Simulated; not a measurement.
## Mending a geometry relaxation on ZrSe2

System: ZrSe2 (P-3m1, 3 atoms in the cell).
Method of run 1: DFT, PBE, dispersion d3bj, plane waves, PAW, no spin polarisation.

The structure derives from an entry of the Crystallography Open Database. The run did not end well. Text and figures count atoms from 1; the logs count them from 0 in places.

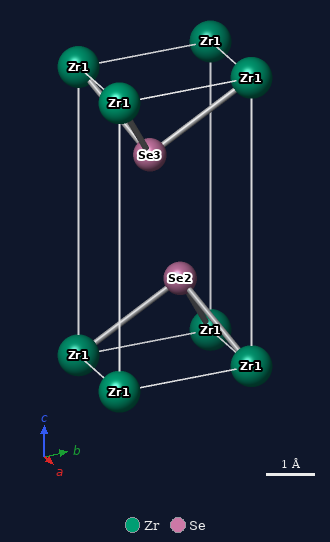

The starting structure (ball-and-stick view of the cell of the calculation, seen slightly off an axis; atoms are numbered from 1 in the order of the input).

Input file, run 1:
```yaml
crystal:
  lattice:
    - [3.798, 0.0, 0.0]
    - [-1.899, 3.2891644836, 0.0]
    - [0.0, 0.0, 6.192]
  atoms:
    - { symbol: Zr, position: [0.0, 0.0, 0.0] }
    - { symbol: Se, position: [0.3333333333, 0.6666666667, 0.25] }
    - { symbol: Se, position: [0.6666666667, 0.3333333333, 0.75] }
basis:
  ecutwfc: 420
kpoints:
  mp_grid: { grid: [12, 12, 6] }
hamiltonian:
  xc: pbe
  dispersion: d3bj
scf:
  occupations: { method: gaussian, width: 0.02 }
  max_iter: 50
output:
  forces: true
  eigenvalues: true
  stress: true
relax:
  adjacent_minimum: "off"
  f_tol: 1.0e-09
  max_steps: 30
  cell: { stress_tol: 0.05 }
```

Launched with:
```bash
dft run input.yaml --threads 1 --pin off --max-ram 2560MiB --backend cpu --events-out ev --progress --plain --runs-dir out
```

Hardware: 1 thread of AMD EPYC (Zen 5), 192 GiB of memory available, shared host.

Output, shortened to warnings, some set-up lines, iterations and results (run 1):
```
Error: variable-cell relaxation did not converge after 30 steps: max|allowed force component| = 1.13e-8 eV/Å (threshold 1.0e-9), largest principal stress residual = 6.95e-7 GPa on the free part of the cell (threshold 5.0e-2). Raise `relax.max_steps` over both its present limit and 30, loosen the thresholds, or start from a cell closer to the target (`relax.cell.p_target` or …
Basis set: ecut = 420 eV, 1521 PW (Γ), exchange–correlation on 54×54×90 points (8 copies of the dense FFT grid, shifted against one another)
Symmetry: 12 space group operations
k-points: 100 of 864
Initial density: superposition of atomic densities (neutral atoms: chi_scale 0, normalization atom), corrected by the library's trained network
[...]
SCF iter   1: F=—  HF=-15127.183776 eV  |F-HF|=—  |Δ(HF+E_count)|=         —  Δρ=1.14e-3  dr2=6.71e-4  ethr=1.77e-3  ⟨swp⟩=6.3  Hψ=10756  notcnv=0
SCF iter   2: F=—  HF=-15127.183979 eV  |F-HF|=—  |Δ(HF+E_count)|=   2.03e-4  Δρ=6.41e-4  dr2=2.13e-4  ethr=1.53e-6  ⟨swp⟩=2.1  Hψ=5971  notcnv=0  defer=70
SCF iter   3: F=—  HF=-15127.184201 eV  |F-HF|=—  |Δ(HF+E_count)|=   2.22e-4  Δρ=1.82e-4  dr2=6.16e-5  ethr=4.85e-7  ⟨swp⟩=2.0  Hψ=4828  notcnv=0  defer=74
SCF iter   4: F=—  HF=-15127.184173 eV  |F-HF|=—  |Δ(HF+E_count)|=   2.85e-5  Δρ=8.69e-5  dr2=7.32e-6  ethr=1.40e-7  ⟨swp⟩=2.0  Hψ=4700  notcnv=0  defer=72
SCF iter   5: F=—  HF=-15127.184178 eV  |F-HF|=—  |Δ(HF+E_count)|=   4.82e-6  Δρ=2.46e-5  dr2=6.06e-7  ethr=1.66e-8  ⟨swp⟩=2.0  Hψ=4700  notcnv=0  defer=71
[... 141 lines ...]
relax step  29: F+E_penalty+E_count = -15127.21882522 eV  Δ(F+E_penalty+E_count) = -7.276e-12 eV  max|allowed force component| = 5.605e-9 eV/Å  Δτ_max = 0.0000 Å  P = -0.000 …
SCF iter   1: F=—  HF=-15127.218824 eV  |F-HF|=—  |Δ(HF+E_count)|=         —  Δρ=2.36e-10  dr2=1.51e-16  ethr=1.00e-12  ⟨swp⟩=1.7  Hψ=10414  notcnv=0
SCF iter   2: F=-15127.218825 eV  HF=-15127.218825 eV  |F-HF|=3.64e-12  |Δ(HF+E_count)|=   1.26e-6  Δρ=1.72e-7  dr2=9.39e-12  ethr=1.00e-12  ⟨swp⟩=6.2  Hψ=13940  notcnv=0
SCF 30 converged in 2 iterations: F = -15127.218825 eV  dr2 = 9.39e-12
relax step  30: F+E_penalty+E_count = -15127.21882522 eV  Δ(F+E_penalty+E_count) = +3.638e-12 eV  max|allowed force component| = 8.921e-9 eV/Å  Δτ_max = 0.0000 Å  P = -0.000 …
Step failed. What follows is not a result of the run: it is the report of the last solve that finished, which converged after 2 SCF iterations.
Free energy (F): -15127.218825 eV
Harris-Foulkes:  -15127.218825 eV  (|F-HF|=3.64e-12)
Internal energy: -15127.218795 eV  (E = F + TS)
E sigma→0 (E₀):  -15127.218810 eV
Entropy (-TS):   -0.000030 eV (-0.010 meV/atom)
Fermi energy:    9.753080 eV
--- Per-component energies (eV) ---
  E_band       = -861.296512
  E_kinetic    = 571.266442
  E_local      = -5594.013167  (includes V_loc(G=0)·N_el)
  E_nonlocal   = -1113.893874
  E_hartree    = 2652.563903
  E_xc         = -371.662480
  E_vxc        = -389.316962  (∫ρ·V_xc dr)
  E_paw        = -6775.364241  (= ΣΔE_a)
  E_vpaw       = 359.534311  (= ΣTr[D̂ρ^β])
  E_aug_tail   = -0.001082  (compensation charges beyond the density's cutoff)
  E_ewald      = -4494.897126
  E_disp       = -1.217171  (pairwise vdW)
  E_smearing   = -0.000030  (= −TS)
  E_closure    = 0.000000  (closes the sum)
  Σ components = -15127.218825   (vs F -15127.218825, Δ=0.00e0)
--- Forces (eV/Å), atoms counted from 1 ---
  atom   1  Zr     0.00000000    -0.00000000     0.00000000
  atom   2  Se     0.00000000    -0.00000000    -0.00000001
  atom   3  Se    -0.00000000     0.00000000     0.00000001
  max |Σ_I F_I| component: 2.31e-18 eV/Å
--- Stress (GPa, compression-positive) ---
       -0.017040       0.000000       0.000000
        0.000000      -0.017040       0.000000
        0.000000       0.000000      -0.017040
  P = ⅓ Tr σ = -0.0170 GPa (-0.170 kbar)
End of that report.
this run last wrote the structure of step 24 to [file]
Error: variable-cell relaxation did not converge after 30 steps: max|allowed force component| = 1.13e-8 eV/Å (threshold 1.0e-9), largest principal stress residual = 6.95e-7 GPa on the free part of the cell (threshold 5.0e-2). Raise `relax.max_steps` over both its present limit and 30, loosen the …
```

Question: What went wrong, and how is the input to be mended?

Answer: This input holds a deliberate fault: a force tolerance that can't be met (`relax.f_tol` and `relax.max_steps`). The run did not converge: “variable-cell relaxation did not converge after 30 steps: max|allowed force component| = 1.13e-8 eV/Å (threshold 1.0e-9), largest principal stress residual = 6.95e-7 GPa on the free part of the cell (threshold 5.0e-2). Raise `relax.max_steps` over both its present limit and 30, loosen the thresholds, or start from a cell closer to the target (`relax.cell.p_target` or `relax.cell.sigma_target`) …” Its last values aren't those of a finished run.

A run of the same system that converges differs from this input as follows (lines with − go, lines with + come):
```diff
-  max_iter: 50
-  f_tol: 1.0e-09
-  max_steps: 30
+  f_tol: 0.005
+  max_steps: 80
```

Output, shortened to warnings, some set-up lines, iterations and results (run 2):
```
Basis set: ecut = 420 eV, 1521 PW (Γ), exchange–correlation on 54×54×90 points (8 copies of the dense FFT grid, shifted against one another)
Symmetry: 12 space group operations
k-points: 100 of 864
Initial density: superposition of atomic densities (neutral atoms: chi_scale 0, normalization atom), corrected by the library's trained network
[...]
SCF iter   1: F=—  HF=-15127.183776 eV  |F-HF|=—  |Δ(HF+E_count)|=         —  Δρ=1.14e-3  dr2=6.71e-4  ethr=1.77e-3  ⟨swp⟩=6.3  Hψ=10756  notcnv=0
SCF iter   2: F=—  HF=-15127.183979 eV  |F-HF|=—  |Δ(HF+E_count)|=   2.03e-4  Δρ=6.41e-4  dr2=2.13e-4  ethr=1.53e-6  ⟨swp⟩=2.1  Hψ=5971  notcnv=0  defer=70
SCF iter   3: F=—  HF=-15127.184201 eV  |F-HF|=—  |Δ(HF+E_count)|=   2.22e-4  Δρ=1.82e-4  dr2=6.16e-5  ethr=4.85e-7  ⟨swp⟩=2.0  Hψ=4828  notcnv=0  defer=74
SCF iter   4: F=—  HF=-15127.184173 eV  |F-HF|=—  |Δ(HF+E_count)|=   2.85e-5  Δρ=8.69e-5  dr2=7.32e-6  ethr=1.40e-7  ⟨swp⟩=2.0  Hψ=4700  notcnv=0  defer=72
SCF iter   5: F=—  HF=-15127.184178 eV  |F-HF|=—  |Δ(HF+E_count)|=   4.82e-6  Δρ=2.46e-5  dr2=6.06e-7  ethr=1.66e-8  ⟨swp⟩=2.0  Hψ=4700  notcnv=0  defer=71
[... 44 lines ...]
SCF iter   4: F=—  HF=-15127.218420 eV  |F-HF|=—  |Δ(HF+E_count)|=   1.30e-8  Δρ=1.69e-6  dr2=7.12e-10  ethr=2.82e-11  ⟨swp⟩=2.7  Hψ=4447  notcnv=0
SCF iter   5: F=—  HF=-15127.218420 eV  |F-HF|=—  |Δ(HF+E_count)|=  4.26e-10  Δρ=3.15e-7  dr2=3.40e-11  ethr=1.62e-12  ⟨swp⟩=2.0  Hψ=3471  notcnv=0
SCF iter   6: F=-15127.218420 eV  HF=-15127.218420 eV  |F-HF|=0.00e0  |Δ(HF+E_count)|=  3.64e-12  Δρ=3.57e-8  dr2=1.35e-12  ethr=1.00e-12  ⟨swp⟩=5.0  Hψ=11749  notcnv=0
SCF 6 converged in 6 iterations: F = -15127.218420 eV  dr2 = 1.35e-12
relax step   6: F+E_penalty+E_count = -15127.21842010 eV  Δ(F+E_penalty+E_count) = +4.052e-4 eV  max|allowed force component| = 5.444e-4 eV/Å  Δτ_max = 0.0000 Å  P = -0.003 …
basis re-selected at this cell: Δ(F+E_penalty+E_count) = +4.052e-4 eV, ΔP = -0.002 GPa vs the last step (what re-selecting the basis moved, of the pressure what is left beyond the Pulay correction that the steps carried, after the strain that the cell walked since its last selection, with what the …
SCF converged after 6 iterations
Free energy (F): -15127.218420 eV
Harris-Foulkes:  -15127.218420 eV  (|F-HF|=0.00e0)
Internal energy: -15127.218390 eV  (E = F + TS)
E sigma→0 (E₀):  -15127.218405 eV
Entropy (-TS):   -0.000030 eV (-0.010 meV/atom)
Fermi energy:    9.753282 eV
--- Per-component energies (eV) ---
  E_band       = -861.258993
  E_kinetic    = 571.271276
  E_local      = -5593.825978  (includes V_loc(G=0)·N_el)
  E_nonlocal   = -1113.928230
  E_hartree    = 2652.471631
  E_xc         = -371.663089
  E_vxc        = -389.317620  (∫ρ·V_xc dr)
  E_paw        = -6775.333750  (= ΣΔE_a)
  E_vpaw       = 359.599464  (= ΣTr[D̂ρ^β])
  E_aug_tail   = -0.001160  (compensation charges beyond the density's cutoff)
  E_ewald      = -4494.991886
  E_disp       = -1.217204  (pairwise vdW)
  E_smearing   = -0.000030  (= −TS)
  E_closure    = 0.000000  (closes the sum)
  Σ components = -15127.218420   (vs F -15127.218420, Δ=0.00e0)
--- Forces (eV/Å), atoms counted from 1 ---
  atom   1  Zr    -0.00000000     0.00000000     0.00000000
  atom   2  Se     0.00000000     0.00000000    -0.00054436
  atom   3  Se     0.00000000    -0.00000000     0.00054436
  max |Σ_I F_I| component: 4.63e-18 eV/Å
--- Stress (GPa, compression-positive) ---
       -0.001301       0.000000      -0.000000
        0.000000      -0.001301      -0.000000
        0.000000      -0.000000      -0.007757
  P = ⅓ Tr σ = -0.0035 GPa (-0.035 kbar)
--- Relaxed structure (5 steps of the walk, 4 accepted, 1 SCFs on fresh bases) ---
  F+E_penalty+E_count = -15127.21842010 eV   max|allowed force component| = 5.444e-4 eV/Å   (the final SCF, on the basis selected at the relaxed cell)
  cell:  # Å, volume = 72.9717 Å³
    - [3.7361353429542445, -2.288988878560159e-34, -1.831191102848127e-33]
    - [-1.8680676714771223, 3.2355881189752616, -5.041376203479156e-18]
[...]
```

The two runs side by side:

| quantity | run 1 | run 2 |
| --- | --- | --- |
| outcome | not converged | converged |
| free energy per atom (eV) | – | −5042.4061 |
| gap on the mesh (eV) | – | 0.02 |
| pressure (GPa) | – | 0.00 |
| volume per atom (Å³) | – | 24.32 |
| largest force (eV/Å) | – | 0.001 |
| SCF iterations | – | 42 |
| irreducible k-points | – | 100 |
| wall time (shared host) | 97 s | 28 s |
